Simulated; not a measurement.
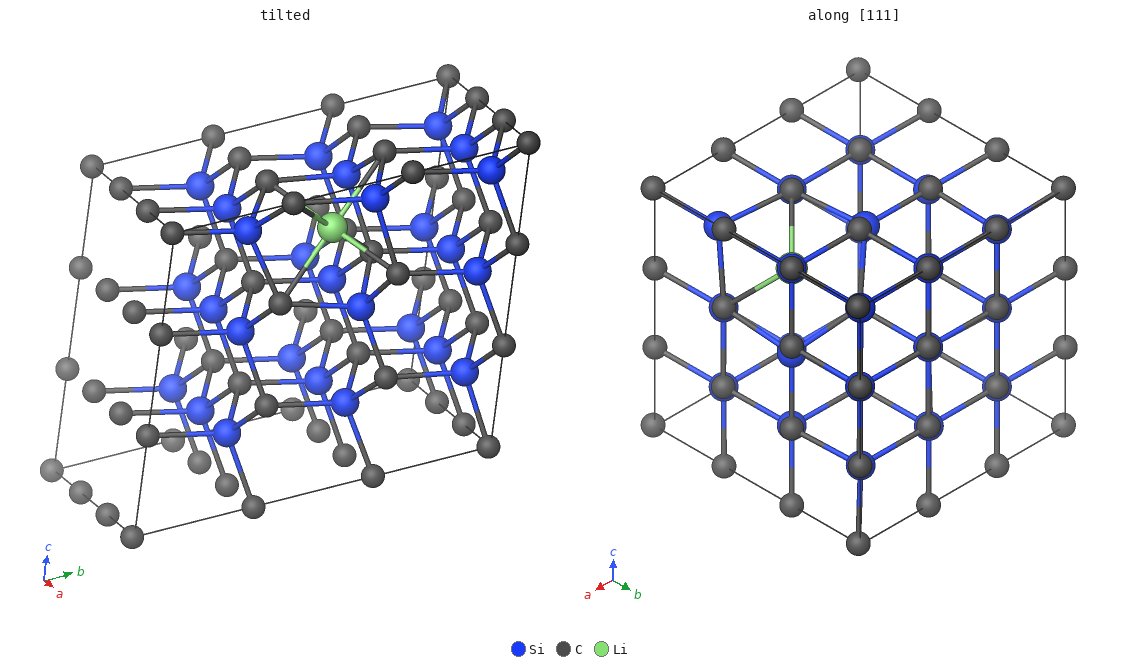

Structure drawing (ball-and-stick), viewed slightly off an axis and along [111]. The simulation cell is drawn as a box.

Caption:

Chemical formula LiSi27C27. The atoms follow space group F-43m (No. 216); the Bravais lattice is face-centred cubic. In the cell are 1 Li, 27 Si, 27 C, which makes 1 formula unit. Around each Si lie four C in a distorted tetrahedral arrangement. The bonds build a three-dimensional framework.

It goes back to a structure listed in the Materials Project, repeated into a supercell with a point defect put in. The atoms were relaxed in a fixed cell with DFT PBE, scalar-relativistic, plane waves, PAW.

The PBE relaxation behind this (55 atoms in its input) took 46 s of wall time on 4 threads of Arm Neoverse V2, with a peak memory of 0.99 GiB. The host was shared, and the program was a development build.
